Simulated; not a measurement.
Consider Al$_{16}$NO$_{23}$ (cell charge −1, with a compensating background) (cell with a defect).

Input

```
crystal:
  lattice:
    - [-4.7738611784, -2.7561900364, 4.3382851459]
    - [4.7738611784, -2.7561900364, 4.3382851459]
    - [0.0, 5.5123800729, 4.3382851459]
  atoms:
    - { symbol: Al, position: [0.1479548829, 0.1473675044, 0.1488029965] }
    - { symbol: Al, position: [0.6476388333, 0.6477174561, 0.1474579256] }
    - { symbol: Al, position: [0.6492351435, 0.1496078496, 0.6466821534] }
    - { symbol: Al, position: [0.1434623486, 0.6476215111, 0.654741935] }
    - { symbol: Al, position: [0.3522825439, 0.3523611667, 0.3525420744] }
    - { symbol: Al, position: [0.8526324956, 0.8520451171, 0.3511970035] }
    - { symbol: Al, position: [0.8503921504, 0.3507648565, 0.8533178466] }
    - { symbol: Al, position: [0.3523784889, 0.8565376514, 0.845258065] }
    - { symbol: Al, position: [0.6539319066, 0.6481597461, 0.6476188954] }
    - { symbol: Al, position: [0.1449660621, 0.1503415831, 0.6468496351] }
    - { symbol: Al, position: [0.1480288835, 0.6487889298, 0.1449512104] }
    - { symbol: Al, position: [0.6477143097, 0.1473352694, 0.1488659187] }
    - { symbol: Al, position: [0.8496584169, 0.8550339379, 0.8531503649] }
    - { symbol: Al, position: [0.3518402539, 0.3460680934, 0.8523811046] }
    - { symbol: Al, position: [0.3512110702, 0.8519711165, 0.3550487896] }
    - { symbol: Al, position: [0.8526647306, 0.3522856903, 0.3511340813] }
    - { symbol: "N", position: [0.40650669, 0.59349331, 0.75] }
    - { symbol: O, position: [0.9027574306, 0.0972425694, 0.75] }
    - { symbol: O, position: [0.904201706, 0.5971591405, 0.250374563] }
    - { symbol: O, position: [0.4028408595, 0.095798294, 0.249625437] }
    - { symbol: O, position: [0.4027558685, 0.2479343618, 0.5960269182] }
    - { symbol: O, position: [0.9024706366, 0.7505058064, 0.5966115002] }
    - { symbol: O, position: [0.9030801552, 0.2492226134, 0.0977017354] }
    - { symbol: O, position: [0.4023497291, 0.747038433, 0.0915311768] }
    - { symbol: O, position: [0.5972391029, 0.7503757029, 0.4017785822] }
    - { symbol: O, position: [0.0973072308, 0.2507392414, 0.401801735] }
    - { symbol: O, position: [0.0928802146, 0.7532647332, 0.9038828323] }
    - { symbol: O, position: [0.5982535676, 0.2475106854, 0.904069224] }
    - { symbol: O, position: [0.7524893146, 0.4017464324, 0.595930776] }
    - { symbol: O, position: [0.2467352668, 0.9071197854, 0.5961171677] }
    - { symbol: O, position: [0.2496242971, 0.4027608971, 0.0982214178] }
    - { symbol: O, position: [0.7492607586, 0.9026927692, 0.098198265] }
    - { symbol: O, position: [0.252961567, 0.5976502709, 0.4084688232] }
    - { symbol: O, position: [0.7507773866, 0.0969198448, 0.4022982646] }
    - { symbol: O, position: [0.7520656382, 0.5972441315, 0.9039730818] }
    - { symbol: O, position: [0.2494941936, 0.0975293634, 0.9033884998] }
    - { symbol: O, position: [0.5971023519, 0.4028976481, 0.25] }
    - { symbol: O, position: [0.0982517689, 0.9017482311, 0.25] }
    - { symbol: O, position: [0.0932559988, 0.4006542541, 0.7503759321] }
    - { symbol: O, position: [0.5993457459, 0.9067440012, 0.7496240679] }
  host:
    lattice:
      - [2.3869305892, 1.3780950182, 4.3382851459]
      - [-2.3869305892, 1.3780950182, 4.3382851459]
      - [0.0, -2.7561900364, 4.3382851459]
    atoms:
      - { symbol: Al, position: [0.1479209717, 0.1479209717, 0.1479209717] }
      - { symbol: Al, position: [0.3520790283, 0.3520790283, 0.3520790283] }
      - { symbol: Al, position: [0.6479209717, 0.6479209717, 0.6479209717] }
      - { symbol: Al, position: [0.8520790283, 0.8520790283, 0.8520790283] }
      - { symbol: O, position: [0.9441401458, 0.5558598542, 0.25] }
      - { symbol: O, position: [0.4441401458, 0.75, 0.0558598542] }
      - { symbol: O, position: [0.5558598542, 0.25, 0.9441401458] }
      - { symbol: O, position: [0.25, 0.9441401458, 0.5558598542] }
      - { symbol: O, position: [0.75, 0.0558598542, 0.4441401458] }
      - { symbol: O, position: [0.0558598542, 0.4441401458, 0.75] }
total_charge: -1
basis:
  ecutwfc: 420
  xc_grid: 2
kpoints:
  mp_grid: { grid: [2, 2, 2], shift: [0.5, 0.5, 0.5] }
hamiltonian:
  xc: pbesol
scf:
  occupations: { method: gaussian, width: 0.01 }
output:
  forces: true
  stress: false
  eigenvalues: true
  charged_corrections:
    defect_position: [0.40292993, 0.59707007, 0.75]
    epsilon: [[9.717, 0.0, 0.0], [0.0, 9.717, 0.0], [0.0, 0.0, 11.8055]]
  write_density: true
  write_potential: true
  elf: true
  volumetric_format: npy
relax:
  adjacent_minimum: "off"
  f_tol: 0.025
  max_steps: 45
```

Launched as:

```sh
dft run input.yaml --threads 4 --pin off --max-ram 10240MiB --backend cpu --events-out ev --progress --plain --runs-dir out
```

The fields are those of the run's last geometry, not of the input's.

These are results of DFT PBEsol, scalar-relativistic, plane waves, PAW, not measurements.

What will maps of the valence pseudo-density and electron localisation function show?

Al–N (1.82 Å): ρ is about 0.78 e/Å³ halfway; the ELF peaks at about 0.90 in the valence shell of N, 0.7 Å from its nucleus, and is about 0.85 at the midpoint.
Al–O (1.83 Å): the density is about 0.69 e/Å³ at the midpoint; the ELF peaks at about 0.85 in the valence shell of O, 0.7 Å from its nucleus, and is about 0.85 at the midpoint.
Al–O (1.87 Å): ρ is about 0.63 e/Å³ halfway; the ELF peaks at about 0.85 in the valence shell of O, 0.7 Å from its nucleus, and is about 0.80 at the midpoint.

Metal or insulator at this level of theory?

It is gapped, with a Kohn–Sham gap of 5.6 eV at the computed k-points, an upper bound to the gap of this method.

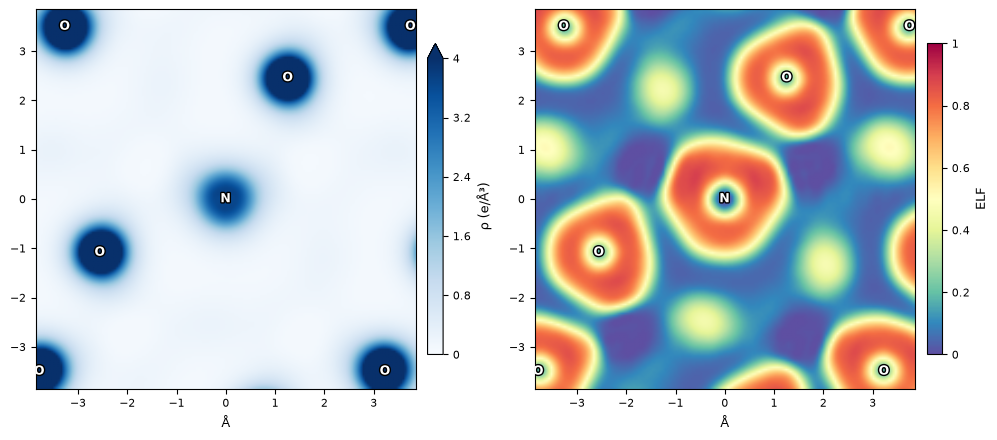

Computed valence pseudo-density and electron localisation function on the (100) plane of the calculation cell, in this order. Atoms just off the plane (Al, 0.3 Å away) can leave unmarked features too.

Run time: the PBEsol relaxation behind this (40 atoms in its input) needed 23 s (wall time) on 4 threads of Intel Xeon 6975P-C (Granite Rapids), with a peak memory of 1 GiB. The machine was shared, and the program was a development build.
